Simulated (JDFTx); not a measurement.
# Run report: BP, density-of-states run

- system: BP (F-43m, 2 atoms in the cell)
- method: Kohn-Sham DFT of a periodic cell, PBEsol, PseudoDojo-SR-PBEsol-0.4.1-standard, no spin polarisation (JDFTx 1.7.0 (patched build))

The structure derives from an entry of the Crystallography Open Database.

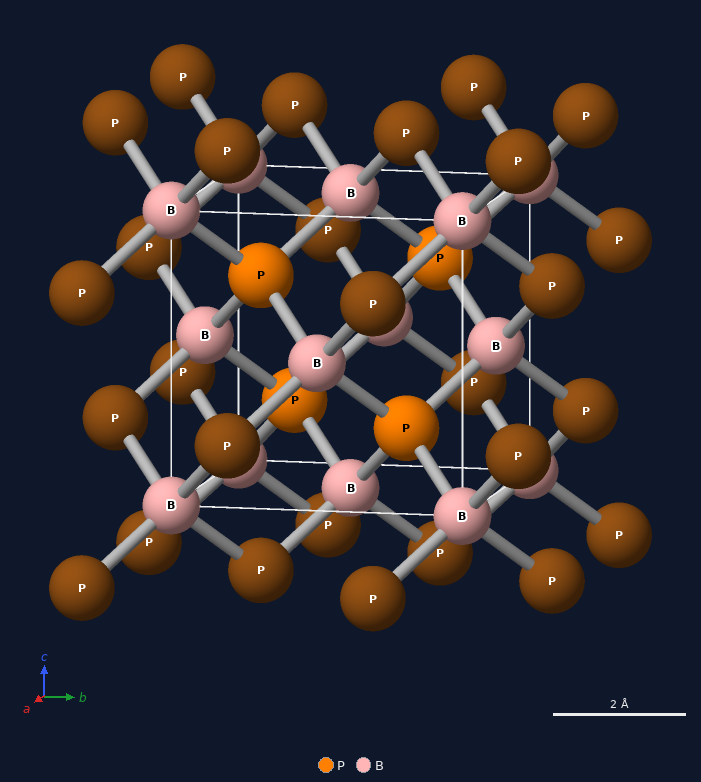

**Figure 1.** The structure (ball-and-stick view of the cell 4 times as large as that of the calculation, set on its symmetry axes, seen slightly off an axis; neighbours outside the cell are drawn fainter). Near neighbours in the crystal (not all of them lie inside the picture): P has 4 B at 1.97 Å; B has 4 P at 1.97 Å.

**Summary**

```json
{"quantity": "outcome", "value": "converged"}
{"quantity": "space group (tolerance 0.01 Å)", "value": "F-43m (216)"}
{"quantity": "electrons treated", "value": "8"}
{"quantity": "free energy", "value": "−258.2385 eV"}
{"quantity": "gap on the k-point mesh", "value": "1.14 eV"}
{"quantity": "pressure", "value": "−1.91 GPa"}
{"quantity": "largest force (length of the vector)", "value": "under 0.001 eV/Å"}
{"quantity": "hardware", "value": "1 thread of Arm Neoverse V2, 24 GiB of memory available, shared host"}
{"quantity": "wall time", "value": "38 s"}
{"quantity": "peak memory", "value": "0.09 GiB"}
```

**The input**
```
lattice \
    0.0000000000     4.2877885768     4.2877885768 \
    4.2877885768     0.0000000000     4.2877885768 \
    4.2877885768     4.2877885768     0.0000000000
coords-type Lattice
ion P      0.7500000000     0.7500000000     0.7500000000 1
ion B      0.0000000000     0.0000000000     0.0000000000 1

ion-species pseudo/P.upf
ion-species pseudo/B.upf
elec-cutoff 38 304
elec-ex-corr gga-PBEsol
kpoint-folding 10 10 10
elec-smearing Gauss 0.00091873305
elec-n-bands 9
electronic-SCF nIterations 100 energyDiffThreshold 1e-08
electronic-minimize nIterations 30 energyDiffThreshold 1e-7
converge-empty-states yes
forces-output-coords Cartesian
density-of-states Esigma 0.004 \
  Total \
  OrthoOrbital P 1 s \
  OrthoOrbital P 1 p \
  OrthoOrbital B 1 s \
  OrthoOrbital B 1 p

dump-name run.$VAR
dump End Ecomponents EigStats BandEigs Kpoints Forces Stress DOS ElecDensity Dtot KEdensity
```

Command:
```bash
jdftx -c 1 -i BP.in -o BP.out
```

**Output**
```
*************** JDFTx 1.7.0 (patched build) ***************

Input parsed successfully to the following command list (including defaults):

basis kpoint-dependent
converge-empty-states yes
coords-type Lattice
core-overlap-check vector
coulomb-interaction Periodic
davidson-band-ratio 1.1
density-of-states Etol 1.000000e-06 Esigma 4.000000e-03 \
		Complete \
	Total \
	OrthoOrbital P 1   s \
	OrthoOrbital P 1   p \
	OrthoOrbital B 1   s \
	OrthoOrbital B 1   p
dump End Forces ElecDensity KEdensity Dtot BandEigs EigStats Ecomponents DOS Stress Kpoints
dump-name run.$VAR
elec-cutoff 38 304
elec-eigen-algo Davidson
elec-ex-corr gga-PBEsol
elec-n-bands 9 1
elec-smearing Gauss 0.000918733
electronic-minimize  \
	dirUpdateScheme      FletcherReeves \
	linminMethod         DirUpdateRecommended \
	nIterations          30 \
	history              15 \
	knormThreshold       0 \
	maxThreshold         no \
	energyDiffThreshold  1e-07 \
	nEnergyDiff          2 \
	convergeAll          no \
	alphaTstart          1 \
	alphaTmin            1e-10 \
	updateTestStepSize   yes \
	alphaTreduceFactor   0.1 \
	alphaTincreaseFactor 3 \
	nAlphaAdjustMax      3 \
	wolfeEnergy          0.0001 \
	wolfeGradient        0.9 \
	abortOnFailedStep    no \
	fdTest               no
electronic-scf  \
	nIterations	100 \
	energyDiffThreshold	1e-08 \
	residualThreshold	1e-07 \
	mixFraction	0.5 \
	qMetric	0.8 \
	history	10 \
	nEigSteps	2 \
	eigDiffThreshold	1e-08 \
	mixedVariable	Density \
	qKerker	0.8 \
	qKappa	-1 \
	verbose	no \
	mixFractionMag	1.5
exchange-regularization WignerSeitzTruncated
fluid None
fluid-ex-corr lda-TF lda-PZ
fluid-gummel-loop 10 1.000000e-05
fluid-minimize  \
	dirUpdateScheme      PolakRibiere \
	linminMethod         DirUpdateRecommended \
	nIterations          100 \
	history              15 \
	knormThreshold       0 \
	maxThreshold         no \
	energyDiffThreshold  0 \
	nEnergyDiff          2 \
	convergeAll          no \
	alphaTstart          1 \
	alphaTmin            1e-10 \
	updateTestStepSize   yes \
	alphaTreduceFactor   0.1 \
	alphaTincreaseFactor 3 \
	nAlphaAdjustMax      3 \
	wolfeEnergy          0.0001 \
	wolfeGradient        0.9 \
	abortOnFailedStep    no \
	fdTest               no
fluid-solvent H2O 55.338 ScalarEOS \
	epsBulk 78.4 \
	pMol 0.92466 \
	epsInf 1.77 \
	Pvap 1.06736e-10 \
	sigmaBulk 4.62e-05 \
	Rvdw 2.61727 \
	Res 1.42 \
	tauNuc 343133 \
	poleEl 15 7 1
forces-output-coords Cartesian
ion P   0.750000000000000   0.750000000000000   0.750000000000000 1
ion B   0.000000000000000   0.000000000000000   0.000000000000000 1
ion-species pseudo/P.upf
ion-species pseudo/B.upf
ion-width 0
ionic-minimize  \
	dirUpdateScheme      L-BFGS \
	linminMethod         DirUpdateRecommended \
	nIterations          0 \
	history              15 \
	knormThreshold       0.0001 \
	maxThreshold         no \
	energyDiffThreshold  1e-06 \
	nEnergyDiff          2 \
	convergeAll          no \
	alphaTstart          1 \
	alphaTmin            1e-10 \
	updateTestStepSize   yes \
	alphaTreduceFactor   0.1 \
	alphaTincreaseFactor 3 \
	nAlphaAdjustMax      3 \
	wolfeEnergy          0.0001 \
	wolfeGradient        0.9 \
	abortOnFailedStep    no \
	fdTest               no
kpoint   0.000000000000   0.000000000000   0.000000000000  1.00000000000000
kpoint-folding 10 10 10
latt-move-scale 1 1 1
latt-scale 1 1 1
lattice  \
	   0.000000000000000    4.287788576800000    4.287788576800000  \
	   4.287788576800000    0.000000000000000    4.287788576800000  \
	   4.287788576800000    4.287788576800000    0.000000000000000
lattice-minimize  \
	dirUpdateScheme      L-BFGS \
	linminMethod         DirUpdateRecommended \
	nIterations          0 \
	history              15 \
	knormThreshold       0 \
	maxThreshold         no \
	energyDiffThreshold  1e-06 \
	nEnergyDiff          2 \
	convergeAll          no \
	alphaTstart          1 \
	alphaTmin            1e-10 \
	updateTestStepSize   yes \
	alphaTreduceFactor   0.1 \
	alphaTincreaseFactor 3 \
	nAlphaAdjustMax      3 \
	wolfeEnergy          0.0001 \
	wolfeGradient        0.9 \
	abortOnFailedStep    no \
	fdTest               no
lcao-params -1 1e-06 0.000918733
pcm-variant GLSSA13
perturb-minimize  \
	nIterations            0 \
	algorithm              MINRES \
	residualTol            0.0001 \
	residualDiffThreshold  0.0001 \
	CGBypass               no \
	recomputeResidual      no
spintype no-spin
subspace-rotation-factor 1 yes
symmetries automatic
symmetry-threshold 0.0001

---------- Setting up symmetries ----------

Found 48 point-group symmetries of the bravais lattice
Found 24 space-group symmetries with basis
Applied RMS atom displacement 0 bohrs to make symmetries exact.

---------- Initializing the Grid ----------
R =
[            0      4.28779      4.28779  ]
[      4.28779            0      4.28779  ]
[      4.28779      4.28779            0  ]
unit cell volume = 157.663
G =
[  -0.732684   0.732684   0.732684  ]
[   0.732684  -0.732684   0.732684  ]
[   0.732684   0.732684  -0.732684  ]
Minimum fftbox size, Smin = [  48  48  48  ]
Chosen fftbox size, S = [  48  48  48  ]

---------- Initializing tighter grid for wavefunction operations ----------
R =
[            0      4.28779      4.28779  ]
[      4.28779            0      4.28779  ]
[      4.28779      4.28779            0  ]
unit cell volume = 157.663
G =
[  -0.732684   0.732684   0.732684  ]
[   0.732684  -0.732684   0.732684  ]
[   0.732684   0.732684  -0.732684  ]
Minimum fftbox size, Smin = [  36  36  36  ]
Chosen fftbox size, S = [  36  36  36  ]

---------- Exchange Correlation functional ----------
Initalized PBEsol GGA exchange.
Initalized PBEsol GGA correlation.

---------- Setting up pseudopotentials ----------
Width of ionic core gaussian charges (only for fluid interactions / plotting) set to 0

Reading pseudopotential file 'pseudo/P.upf':
  'P' pseudopotential, 'PBESOL' functional
  Generated using ONCVPSP code by D. R. Hamann
  5 valence electrons, 2 orbitals, 6 projectors, 1001 radial grid points, with lMax = 2
    3S    l: 0   occupation:  2.0   eigenvalue: -0.511448
    3P    l: 1   occupation:  3.0   eigenvalue: -0.201377
  Core radius for overlap checks: 1.66 bohrs.

Reading pseudopotential file 'pseudo/B.upf':
  'B' pseudopotential, 'PBESOL' functional
  Generated using ONCVPSP code by D. R. Hamann
  3 valence electrons, 2 orbitals, 4 projectors, 1001 radial grid points, with lMax = 1
    2S    l: 0   occupation:  2.0   eigenvalue: -0.344017
    2P    l: 1   occupation:  1.0   eigenvalue: -0.130657
  Core radius for overlap checks: 1.18 bohrs.

Initialized 2 species with 2 total atoms.

Folded 1 k-points by 10x10x10 to 1000 k-points.

---------- Setting up k-points, bands, fillings ----------
Adding inversion symmetry to k-mesh for non-inversion-symmetric unit cell.
Reduced to 47 k-points under symmetry.
Computing the number of bands and number of electrons
Calculating initial fillings.
nElectrons:   8.000000   nBands: 9   nStates: 47

----- Setting up reduced wavefunction bases (one per k-point) -----
average nbasis = 1764.131 , ideal nbasis = 1764.004

----- Initializing Supercell corresponding to k-point mesh -----
Lattice vector linear combinations in supercell:
[  10   0   0  ]
[   0  10   0  ]
[   0   0  10  ]
Supercell lattice vectors:
[  0  42.8779  42.8779  ]
[  42.8779  0  42.8779  ]
[  42.8779  42.8779  0  ]

---------- Setting up ewald sum ----------
Optimum gaussian width for ewald sums = 1.947439 bohr.
Real space sum over 1331 unit cells with max indices [  5  5  5  ]
Reciprocal space sum over 2197 terms with max indices [  6  6  6  ]

---------- Allocating electronic variables ----------
Initializing wave functions:  linear combination of atomic orbitals
Note: number of bands (9) exceeds available atomic orbitals (8)
P pseudo-atom occupations:   s ( 2 )  p ( 3 )
B pseudo-atom occupations:   s ( 2 )  p ( 1 )
	FillingsUpdate:  mu: +0.356125320  nElectrons: 8.000000
LCAOMinimize: Iter:   0  F: -9.4101727343226180  |grad|_K:  4.100e-03  alpha:  1.000e+00
	FillingsUpdate:  mu: +0.354561086  nElectrons: 8.000000
LCAOMinimize: Iter:   1  F: -9.4243364904991331  |grad|_K:  1.751e-04  alpha:  4.593e-01  linmin:  4.648e-01  cgtest: -6.107e-01
	FillingsUpdate:  mu: +0.354152016  nElectrons: 8.000000
[... 6 lines of inner loops ...]
LCAOMinimize: Iter:   4  F: -9.4243791955576484  |grad|_K:  3.685e-08  alpha:  9.434e-01  linmin: -7.650e-04  cgtest:  2.052e-03
	FillingsUpdate:  mu: +0.354298546  nElectrons: 8.000000
LCAOMinimize: Iter:   5  F: -9.4243791955590410  |grad|_K:  1.009e-08  alpha:  5.295e-01  linmin:  3.481e-02  cgtest: -7.441e-02
LCAOMinimize: Converged (|Delta F|<1.000000e-06 for 2 iters).

-------- Electronic minimization -----------
Will mix electronic density at each iteration.
	FillingsUpdate:  mu: +0.354298546  nElectrons: 8.000000
	FillingsUpdate:  mu: +0.332808547  nElectrons: 8.000000
SCF: Cycle:  0   F: -9.487769219899375   dF: -6.339e-02   |Residual|: 6.381e-02   |deigs|: 1.862e-01
	FillingsUpdate:  mu: +0.339538989  nElectrons: 8.000000
SCF: Cycle:  1   F: -9.489738533467914   dF: -1.969e-03   |Residual|: 3.512e-02   |deigs|: 1.263e-02
	FillingsUpdate:  mu: +0.347014433  nElectrons: 8.000000
SCF: Cycle:  2   F: -9.490082016112069   dF: -3.435e-04   |Residual|: 3.263e-03   |deigs|: 5.007e-03
	FillingsUpdate:  mu: +0.347278406  nElectrons: 8.000000
SCF: Cycle:  3   F: -9.490089063057102   dF: -7.047e-06   |Residual|: 1.693e-03   |deigs|: 9.328e-04
	FillingsUpdate:  mu: +0.347494766  nElectrons: 8.000000
SCF: Cycle:  4   F: -9.490090182369984   dF: -1.119e-06   |Residual|: 3.784e-04   |deigs|: 3.998e-04
	FillingsUpdate:  mu: +0.347507192  nElectrons: 8.000000
SCF: Cycle:  5   F: -9.490090601030998   dF: -4.187e-07   |Residual|: 1.302e-04   |deigs|: 3.762e-04
	FillingsUpdate:  mu: +0.347491184  nElectrons: 8.000000
SCF: Cycle:  6   F: -9.490090701819065   dF: -1.008e-07   |Residual|: 4.216e-05   |deigs|: 2.662e-04
	FillingsUpdate:  mu: +0.347500733  nElectrons: 8.000000
SCF: Cycle:  7   F: -9.490090741620131   dF: -3.980e-08   |Residual|: 1.732e-05   |deigs|: 3.035e-04
	FillingsUpdate:  mu: +0.347501080  nElectrons: 8.000000
SCF: Cycle:  8   F: -9.490090752301700   dF: -1.068e-08   |Residual|: 6.769e-06   |deigs|: 1.167e-04
	FillingsUpdate:  mu: +0.347501200  nElectrons: 8.000000
SCF: Cycle:  9   F: -9.490090757592482   dF: -5.291e-09   |Residual|: 3.580e-06   |deigs|: 1.387e-04
	FillingsUpdate:  mu: +0.347500544  nElectrons: 8.000000
SCF: Cycle: 10   F: -9.490090758782090   dF: -1.190e-09   |Residual|: 1.867e-06   |deigs|: 5.798e-05
SCF: Converged (|Delta E|<1.000000e-08 for 2 iters).

Setting wave functions to eigenvectors of Hamiltonian
Converging empty states (this may take a while): |deigs|: 1.242e-03

# Stress tensor in Cartesian coordinates [Eh/a0^3]:
[  6.48178e-05            0            0  ]
[            0  6.48178e-05            0  ]
[            0            0  6.48178e-05  ]

# Ionic positions in lattice coordinates:
ion P   0.750000000000000   0.750000000000000   0.750000000000000 1
ion B   0.000000000000000   0.000000000000000   0.000000000000000 1

# Forces in Cartesian coordinates:
force P  -0.000000000000000   0.000000000000000   0.000000000000000 1
force B   0.000000000000000   0.000000000000000   0.000000000000000 1

# Energy components:
   Eewald =      -10.4916197707563548
       EH =        0.6183401981406742
     Eloc =       -2.4246405903467418
      Enl =        1.0828839179474978
      Exc =       -3.3012641030908640
 Exc_core =        0.4000206053792706
       KE =        4.6261889839444290
-------------------------------------
     Etot =       -9.4900907587820900
       TS =        0.0000000000000000
-------------------------------------
        F =       -9.4900907587820900

IonicMinimize: Iter:   0  F: -9.490090758782090  |grad|_K:        nan
IonicMinimize: None of the convergence criteria satisfied after 0 iterations.

#--- Lowdin population analysis ---
# oxidation-state P +0.712
# oxidation-state B -0.657

Dumping 'run.eigStats' ...
	eMin: -0.231149 at state 0 ( [ +0.000000 +0.000000 +0.000000 ] spin 0 )
	HOMO: +0.338302 at state 0 ( [ +0.000000 +0.000000 +0.000000 ] spin 0 )
	mu  : +0.347501
	LUMO: +0.380110 at state 27 ( [ +0.000000 +0.400000 +0.400000 ] spin 0 )
	eMax: +0.894260 at state 30 ( [ +0.000000 +0.500000 +0.500000 ] spin 0 )
	HOMO-LUMO gap: +0.041807
	Optical gap  : +0.123477 at state 0 ( [ +0.000000 +0.000000 +0.000000 ] spin 0 )

WARNING: weighted densities of states are not symmetrized: those that the symmetries change (such as of
a px orbital, of one of several like atoms, of a slice or a sphere) need 'symmetries none'.
Done!
```

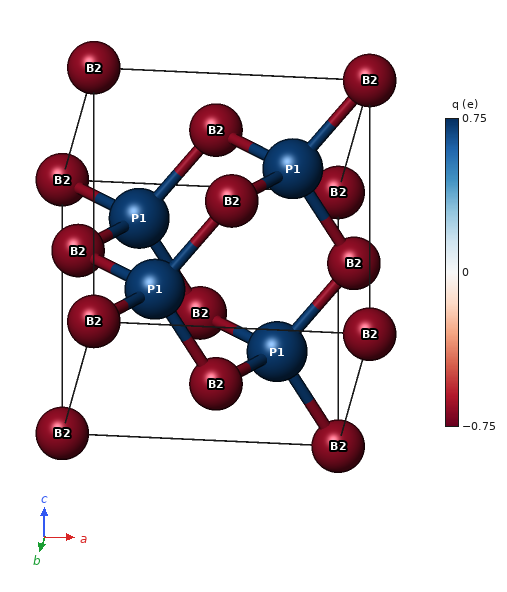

**Figure 2.** Löwdin charges, as the colour of each atom (ball-and-stick view of the cell 4 times as large as that of the calculation, set on its symmetry axes, seen at an oblique angle; atoms are numbered from 1 in the order of the input). By element: P +0.71 and B −0.66 e.
